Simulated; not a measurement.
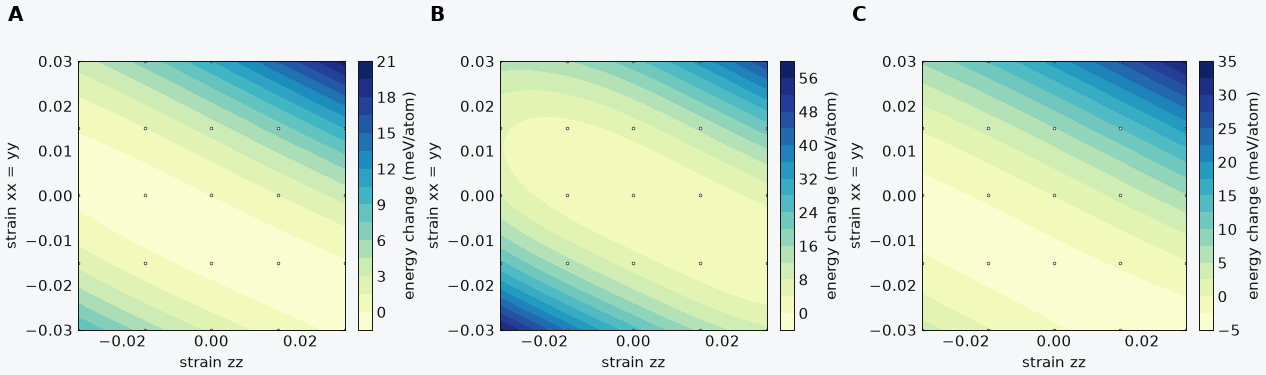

Each panel shows the map of the energy change over strain zz and strain xx = yy for one of these solids: BePd, Pm-3m (No. 221), 11.1 Å³/atom; Ca, Im-3m (No. 229), 45.0 Å³/atom; Sr, Im-3m (No. 229), 57.0 Å³/atom.

Method: biaxial strain in the xy plane and strain along z of a crystal, fractional coordinates fixed, by plane-wave density functional theory with PAW datasets, free energies less that of the undisturbed cell, pressure positive in compression. Level: r2SCAN, no spin polarisation.

**Match the panels to the solids.**

A is Sr (energy change from −0.66 meV/atom to 20.31 meV/atom); B is BePd (energy change from 0.00 meV/atom to 57.32 meV/atom); C is Ca (energy change from −3.74 meV/atom to 33.15 meV/atom).

For BePd, limits of the calculation: reference crystal is not relaxed.

For Ca, limits of the calculation: reference crystal is not relaxed.

For Sr, limits of the calculation: reference crystal is not relaxed.

Run times: 73 of the runs behind this (r2SCAN single point) took 5.6 to 28 s of wall time each (median 18 s), on one thread of Arm Neoverse V1 or Arm Neoverse V2. The hosts were shared with other jobs. The program was a development build.
